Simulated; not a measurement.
System: LaIr$_{3}$.

```
CELL_PARAMETERS angstrom
5.38652 0.00000 0.00000
-2.69326 4.66486 0.00000
0.00000 0.00000 26.56185
ATOMIC_POSITIONS crystal
La 0.00000 0.00000 0.13949
La 0.66667 0.33333 0.47282
La 0.33333 0.66667 0.80615
La 0.66667 0.33333 0.19385
La 0.33333 0.66667 0.52718
La 0.00000 0.00000 0.86051
La 0.00000 0.00000 0.00000
La 0.66667 0.33333 0.33333
La 0.33333 0.66667 0.66667
Ir 0.49742 0.50258 0.07995
Ir 0.16409 0.83591 0.41328
Ir 0.83075 0.16925 0.74661
Ir 0.00516 0.50258 0.07995
Ir 0.67183 0.83591 0.41328
Ir 0.33849 0.16925 0.74661
Ir 0.49742 0.99484 0.07995
Ir 0.16409 0.32817 0.41328
Ir 0.83075 0.66151 0.74661
Ir 0.16925 0.83075 0.25339
Ir 0.83591 0.16409 0.58672
Ir 0.50258 0.49742 0.92005
Ir 0.66151 0.83075 0.25339
Ir 0.32817 0.16409 0.58672
Ir 0.99484 0.49742 0.92005
Ir 0.16925 0.33849 0.25339
Ir 0.83591 0.67183 0.58672
Ir 0.50258 0.00516 0.92005
Ir 0.00000 0.00000 0.33141
Ir 0.66667 0.33333 0.66474
Ir 0.33333 0.66667 0.99808
Ir 0.66667 0.33333 0.00192
Ir 0.33333 0.66667 0.33526
Ir 0.00000 0.00000 0.66859
Ir 0.33333 0.66667 0.16667
Ir 0.00000 0.00000 0.50000
Ir 0.66667 0.33333 0.83333
```

Space group R-3m; a cell that goes back to a database of computed crystals (as listed there, or changed since), not necessarily the ambient phase; computed without spin polarisation.

Method: DFT r2SCAN, scalar-relativistic, plane waves, PAW.

What will maps of the valence pseudo-density and electron localisation function show?

La–Ir (3.11 Å): ρ at the midpoint is about 0.22 e/Å³; the ELF is about 0.20 at the midpoint (no localised pair shows between them).

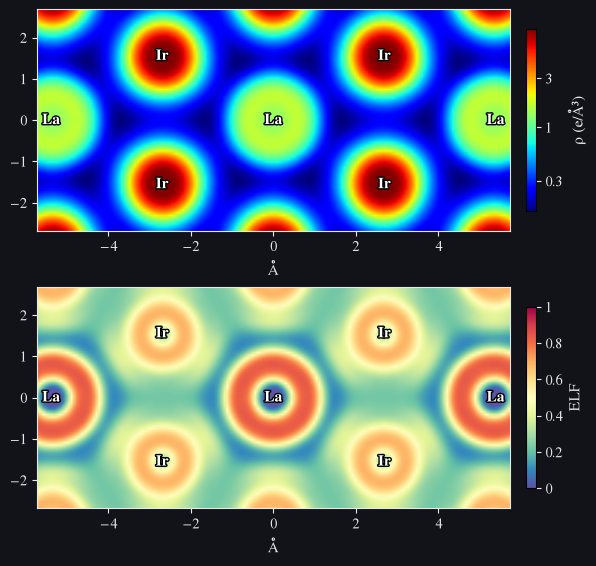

Computed valence pseudo-density and electron localisation function on the (001) plane of the conventional cell, in this order. 

In a PAW calculation such maps are meaningful between the atoms, not at the nuclei.

Timing: a run of the r2SCAN cell relaxation behind this (12 atoms in its input) took 6.4 min on 4 threads of Arm Neoverse V2, with a peak memory of 2.6 GiB. Command: `dft run input.yaml --threads 4 --pin off --max-ram 10240MiB --backend cpu --events-out ev --progress --plain --runs-dir out`. The host was shared with other jobs. The program was a development build.
